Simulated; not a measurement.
# A series of single points on SiO2

System: SiO2 (I2₁2₁2₁, 6 atoms in the cell).
Method: DFT LDA, scalar-relativistic, plane waves, PAW, no spin polarisation.

The 6 runs differ only in the geometry, by a shift of atoms along one path in a fixed cell. The shift s is measured from run 4: O6 moves along the Cartesian direction (−1.00, 0.00, 0.00), and Si1, Si2, O3, O4 and O5 with it in fixed proportion. The structure derives from an entry of the Crystallography Open Database.

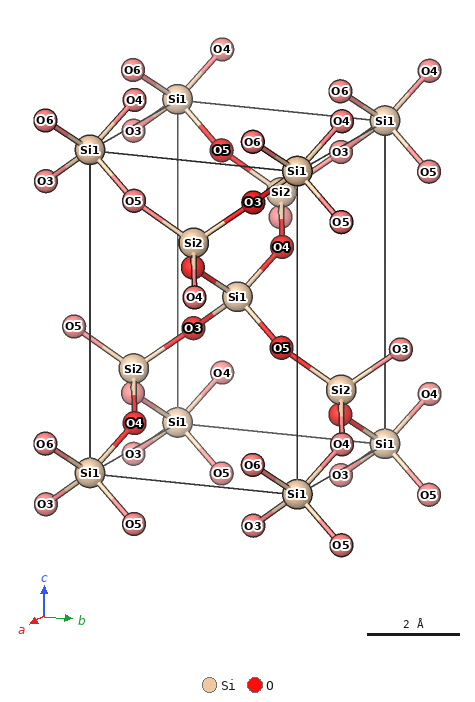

Figure 1. The structure of run 4 (ball-and-stick view of the cell 2 times as large as that of the calculation, set on its symmetry axes, seen slightly off an axis; neighbours outside the cell are drawn fainter; atoms are numbered from 1 in the order of the input). An atom can appear more than once, as a periodic image.

## Input of run 4
```yaml
crystal:
  lattice:
    - [-2.4624995674, 2.4624995674, 3.6436692979]
    - [2.4624995674, -2.4624995674, 3.6436692979]
    - [2.4624995674, 2.4624995674, -3.6436692979]
  atoms:
    - { symbol: Si, position: [0.002566888, 0.002566888, 0.0] }
    - { symbol: Si, position: [0.747433112, 0.247433112, 0.5] }
    - { symbol: O, position: [0.9641246934, 0.625, 0.8391246934] }
    - { symbol: O, position: [0.375, 0.2344292654, 0.3594292654] }
    - { symbol: O, position: [0.7858753066, 0.125, 0.1608753066] }
    - { symbol: O, position: [0.875, 0.0155707346, 0.6405707346] }
basis:
  ecutwfc: 420
kpoints:
  mp_grid: { grid: [8, 8, 8] }
hamiltonian:
  xc: lda
scf:
  occupations: { method: gaussian, width: 0.05 }
output:
  forces: true
  stress: true
  eigenvalues: true
```

Command:
```bash
dft run input.yaml --threads 2 --pin off --max-ram 5120MiB --backend cpu --events-out ev --progress --plain --runs-dir out
```

Lattice vectors (Å) and fractional positions of run 4:
```
  -2.462500    2.462500    3.643669
   2.462500   -2.462500    3.643669
   2.462500    2.462500   -3.643669
Si  0.002567  0.002567  0.000000
Si  0.747433  0.247433  0.500000
O   0.964125  0.625000  0.839125
O   0.375000  0.234429  0.359429
O   0.785875  0.125000  0.160875
O   0.875000  0.015571  0.640571
```

Run 5 differs from it as follows:
```diff
-    - { symbol: Si, position: [0.002566888, 0.002566888, 0.0] }
-    - { symbol: Si, position: [0.747433112, 0.247433112, 0.5] }
-    - { symbol: O, position: [0.9641246934, 0.625, 0.8391246934] }
-    - { symbol: O, position: [0.375, 0.2344292654, 0.3594292654] }
-    - { symbol: O, position: [0.7858753066, 0.125, 0.1608753066] }
-    - { symbol: O, position: [0.875, 0.0155707346, 0.6405707346] }
+    - { symbol: Si, position: [0.003850332, 0.003850332, 0.0] }
+    - { symbol: Si, position: [0.746149668, 0.246149668, 0.5] }
+    - { symbol: O, position: [0.9590485503, 0.625, 0.8340485503] }
+    - { symbol: O, position: [0.375, 0.2395054085, 0.3645054085] }
+    - { symbol: O, position: [0.7909514497, 0.125, 0.1659514497] }
+    - { symbol: O, position: [0.875, 0.0104945915, 0.6354945915] }
```

## Results, with one run withheld

| run | shift s of O6 (Å) | free energy per atom, from the lowest run given (meV) | pressure (GPa) | gap on the mesh (eV) | force along the path (eV/Å) |
| --- | --- | --- | --- | --- | --- |
| 1 | −0.2500 | 149.90 | −1.36 | 4.71 | 9.159 |
| 2 | −0.1500 | 35.61 | −0.36 | 5.47 | 4.562 |
| 3 | −0.0250 | 0.00 | −0.02 | 5.74 | −1.138 |
| 4 | 0.0000 | 7.12 | −0.09 | 5.68 | −2.278 |
| 5 | 0.0250 | ? | ? | ? | ? |
| 6 | 0.0750 | 57.00 | −0.56 | 5.32 | −5.708 |

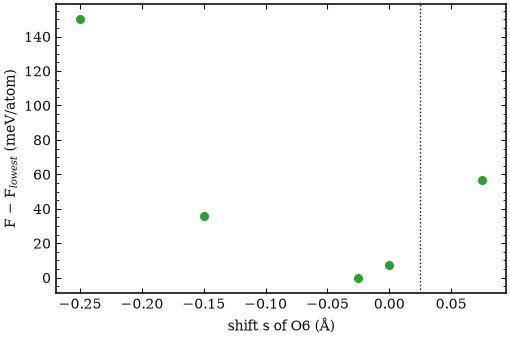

Figure 2. Free energy per atom of the runs given; the dotted line marks run 5.

What should run 5 give?

A cubic polynomial in the coordinate, fitted to the 5 runs given, misses them by at most 0.01 meV per atom. With x = s + 0.0700, it reads F = −0.88672 − 151.61 x + 3804.5 x² − 39.383 x³ (meV per atom). At run 5 it gives 19.01 meV per atom, and the run itself gives 18.98. The slope of the fit gives a force −dF/ds of −3.421 eV/Å along the path (summed over the atoms that move), and the printed forces give −3.419 eV/Å. The fit has its minimum at s = −0.0501 Å. The gap on the mesh lies between 4.71 eV (run 1) and 5.74 eV (run 3); run 5 has 5.59 eV. These are gaps of this functional on this mesh, which can miss the band edges; they aren't the measured gap.

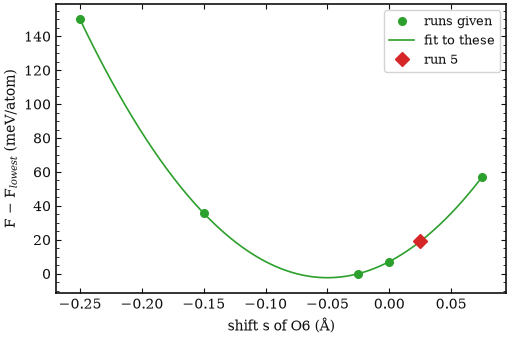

Figure 3. The fit and the withheld run.

## Output, shortened to warnings, some set-up lines, iterations and results (run 5)
```
Basis set: ecut = 420 eV, 1737 PW (Γ)
Symmetry: 4 space group operations
k-points: 95 of 512 (time reversal used)
Initial density: superposition of atomic densities (neutral atoms: chi_scale 0, normalization atom), corrected by the library's trained network
[...]
SCF iter   1: F=—  HF=-3445.276390 eV  |F-HF|=—  |Δ(HF+E_count)|=         —  Δρ=1.17e-2  dr2=1.08e-1  ethr=1.77e-3  ⟨swp⟩=6.9  Hψ=12513  notcnv=0  defer=12
SCF iter   2: F=—  HF=-3445.250334 eV  |F-HF|=—  |Δ(HF+E_count)|=   2.61e-2  Δρ=5.65e-3  dr2=1.33e-2  ethr=3.36e-4  ⟨swp⟩=2.1  Hψ=4393  notcnv=0  defer=152
SCF iter   3: F=—  HF=-3445.245757 eV  |F-HF|=—  |Δ(HF+E_count)|=   4.58e-3  Δρ=1.40e-3  dr2=6.33e-4  ethr=4.17e-5  ⟨swp⟩=2.0  Hψ=3495  notcnv=0  defer=57
SCF iter   4: F=—  HF=-3445.245519 eV  |F-HF|=—  |Δ(HF+E_count)|=   2.38e-4  Δρ=1.40e-4  dr2=1.34e-5  ethr=1.98e-6  ⟨swp⟩=2.0  Hψ=3461  notcnv=0  defer=57
SCF iter   5: F=—  HF=-3445.245518 eV  |F-HF|=—  |Δ(HF+E_count)|=   1.30e-6  Δρ=5.67e-5  dr2=1.71e-6  ethr=4.18e-8  ⟨swp⟩=2.0  Hψ=3074  notcnv=0  defer=57
SCF iter   6: F=-3445.245517 eV  HF=-3445.245518 eV  |F-HF|=2.65e-8  |Δ(HF+E_count)|=   3.03e-7  Δρ=1.68e-5  dr2=9.26e-8  ethr=3.13e-10  ⟨swp⟩=7.6  Hψ=10453  notcnv=0
SCF 1 converged in 6 iterations: F = -3445.245517 eV  dr2 = 9.26e-8
SCF converged after 6 iterations
Free energy (F): -3445.245517 eV
Harris-Foulkes:  -3445.245518 eV  (|F-HF|=2.65e-8)
Internal energy: -3445.245517 eV  (E = F + TS)
E sigma→0 (E₀):  -3445.245517 eV
Fermi energy:    3.445296 eV
--- Per-component energies (eV) ---
  E_band       = -193.887186
  E_kinetic    = 801.271408
  E_local      = -2328.499112  (includes V_loc(G=0)·N_el)
  E_nonlocal   = 251.196286
  E_hartree    = 855.504428
  E_xc         = -401.488868
  E_vxc        = -469.823763  (∫ρ·V_xc dr)
  E_paw        = -1566.132328  (= ΣΔE_a)
  E_vpaw       = -159.052333  (= ΣTr[D̂ρ^β])
  E_aug_tail   = 0.010571  (compensation charges beyond the density's cutoff)
  E_ewald      = -1057.664249
  E_core_change = 0.556347  (= ΣΔE_core)
  E_smearing   = -0.000000  (= −TS)
  E_closure    = -0.000000  (closes the sum)
  Σ components = -3445.245517   (vs F -3445.245517, Δ=0.00e0)
--- Forces (eV/Å), atoms counted from 1 ---
  atom   1  Si     0.00000000     0.00000000    -0.50341251
  atom   2  Si     0.00000000     0.00000000     0.50341251
  atom   3  O      0.00000000     0.72160618     0.00000000
  atom   4  O     -0.79948819     0.00000000     0.00000000
  atom   5  O      0.00000000    -0.72160618    -0.00000000
  atom   6  O      0.79948819     0.00000000    -0.00000000
  max |Σ_I F_I| component: 7.81e-18 eV/Å
--- Stress (GPa, compression-positive) ---
       -0.937007       0.000000       0.000000
        0.000000       0.227048      -0.000000
        0.000000      -0.000000       0.093732
  P = ⅓ Tr σ = -0.2054 GPa (-2.054 kbar)
```

Run times: 6 timed runs behind this (LDA single point; inputs of 6 atoms) needed 3.8 to 4.4 s of wall time each (median 3.9 s), on 2 threads of Intel Xeon 6975P-C (Granite Rapids). The hosts were shared, and the program was a development build.
